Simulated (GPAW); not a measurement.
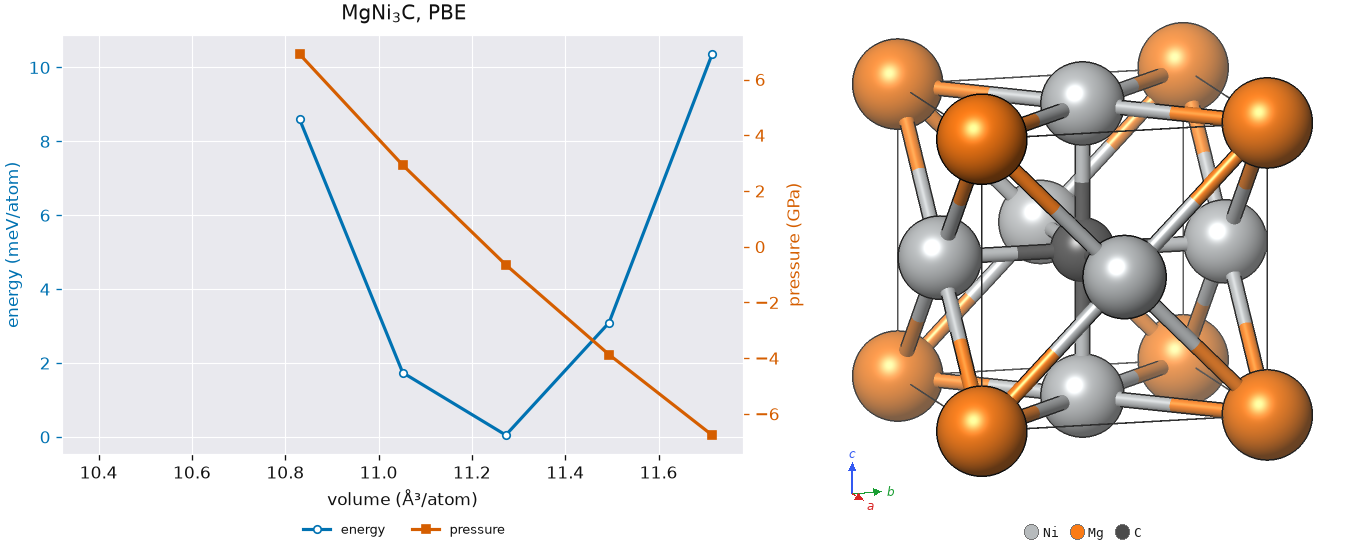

The plot gives the computed energy and pressure against volume for MgNi₃C, space group Pm-3m (No. 221). The conventional cell is drawn beside the plot.

Cell as given: a = 3.809 Å, b = 3.809 Å, c = 3.809 Å, α = 90.00°, β = 90.00°, γ = 90.00°; 5 atoms.

How it was computed, with GPAW 26.7.0: PAW DFT in plane waves, on a grid or in atomic orbitals, collinear spins; energies at scaled volumes of the given cell, shape and fractions fixed, counted from the fit's minimum, third-order Birch-Murnaghan fit. Level: PBE, collinear spin.

```csv
setting,value
k mesh,4×4×4
occupations,Fermi–Dirac
smearing width,0.05 eV
potentials,PAW data sets made by gpaw setup for the functional
wave cutoff,800 eV
program settings,basis pw
```

The points at volume 10.39 Å³/atom and 10.61 Å³/atom are left out of the plot. What values does the calculation give there?

```json
{"volume (Å³/atom)": "10.39", "energy (meV/atom)": "40.43", "pressure (GPa)": "16.30"}
{"volume (Å³/atom)": "10.61", "energy (meV/atom)": "21.29", "pressure (GPa)": "11.35"}
```

Keep in mind: coarse k mesh.

The PBE equation of state behind this (5 atoms in its input) took 11 min on one thread of Arm Neoverse V1. The host was shared with other jobs.
